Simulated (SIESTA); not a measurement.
System: AlCo (space group Pm-3m).

How it was computed, with SIESTA 5.4.2: DFT in numerical atomic orbitals with pseudopotentials, collinear spins; energies at scaled volumes of the given cell, shape and fractions fixed, counted from the fit's minimum, third-order Birch-Murnaghan fit. All runs: collinear spin.

occupations Fermi–Dirac; smearing width 0.05 eV; potentials PseudoDojo 0.4 standard, converted to PSML, two zetas on semicore shells.

Settings that differ: PBEsol: k mesh 9×9×9; PBE: k mesh 9×9×9; LDA: k mesh 7×7×7.

What does the calculation give for the energy against volume, with one curve for each functional? The cases: PBEsol; PBE; LDA.

The fitted equilibrium volumes, smallest first, are LDA 10.850, PBEsol 11.208, PBE 11.542 Å³/atom. The fitted bulk moduli, smallest first, are PBE 183.2, PBEsol 205.2, LDA 218.1 GPa.

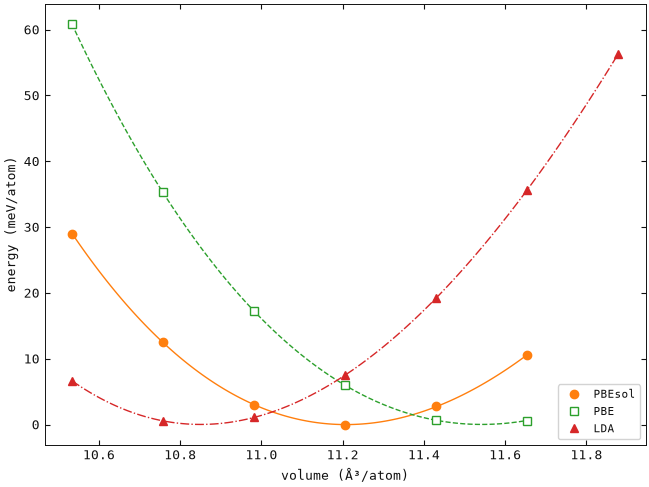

Caveats: mulliken charges of long orbitals; short basis over semicore shells.

Time and hardware: 21 of the runs behind this (SIESTA; inputs of 2 atoms) needed 2.6 to 34 min of wall time each (median 5.2 min), on one thread of various AMD EPYC, Arm Neoverse and Intel Xeon processors. The hosts were shared with other jobs, which can slow a run.
